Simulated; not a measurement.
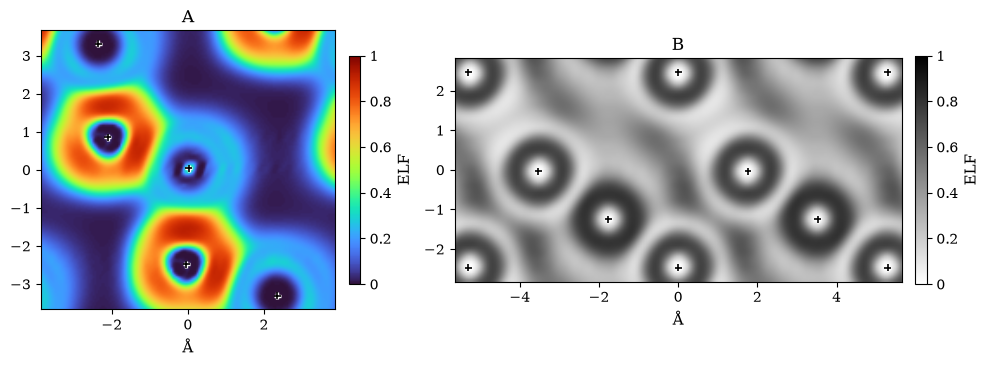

The electron localisation function of 2 systems, each on a plane through atoms (crosses mark nuclei in the plane).

All numbers below come from an electronic-structure code, DFT PBEsol, scalar-relativistic, plane waves, PAW.

System 1: Ta$_{2}$N, the (010) plane of the conventional cell. Space group P-31m; a structure from a database of computed crystals, not necessarily the ambient phase; computed pressure about −5 GPa in this cell; computed without spin polarisation.

```xyz
9
Lattice="5.2966 0.0000 0.0000 -2.6483 4.5870 0.0000 0.0000 0.0000 4.9392" Properties=species:S:1:pos:R:3 pbc="T T T"
Ta    1.7647    3.0566    3.7223
Ta   -0.8836    1.5304    3.7223
Ta    1.7671    0.0000    3.7223
Ta    0.8836    1.5304    1.2169
Ta   -1.7647    3.0566    1.2169
Ta    3.5294    0.0000    1.2169
N     2.6483    1.5290    2.4696
N     0.0000    3.0580    2.4696
N     0.0000    0.0000    0.0000
```

System 2: InGaP$_{2}$, the (11̄0) plane of the conventional cell. Space group P1; a structure from a database of computed crystals, not necessarily the ambient phase; changed on purpose from its base cell (all atoms moved at random (sigma 0.06 A a component)); not relaxed (largest force 1.4 eV/Å); computed pressure about −2 GPa in this cell.

Question: Match each panel to its system.

Answer: Panel A is system 2, InGaP$_{2}$: the plane holds In, Ga and P. Ga–P (2.28 Å): the ELF peaks at about 0.90 in the valence shell of P, 0.8 Å from its nucleus, and is about 0.75 at the midpoint. Panel B is system 1, Ta$_{2}$N: the plane holds Ta and N. Ta–N (2.15 Å): the ELF peaks at about 0.80 in the valence shell of N, 0.6 Å from its nucleus, and drops to about 0.20 between the two atoms: no localised pair shows between them.

Time and hardware: of two timed runs behind this (PBEsol single point; inputs of 4 to 9 atoms), the shorter took 3.5 min of wall time and the longer 4.2 min, on 2 threads of Intel Xeon at 2.5 GHz (Skylake/Cascade Lake). Launch command: `dft run input.yaml --threads 2 --pin off --max-ram 5120MiB --backend cpu --events-out ev --progress --plain --runs-dir out`. The hosts were shared, so the times are rough. The program was a development build.
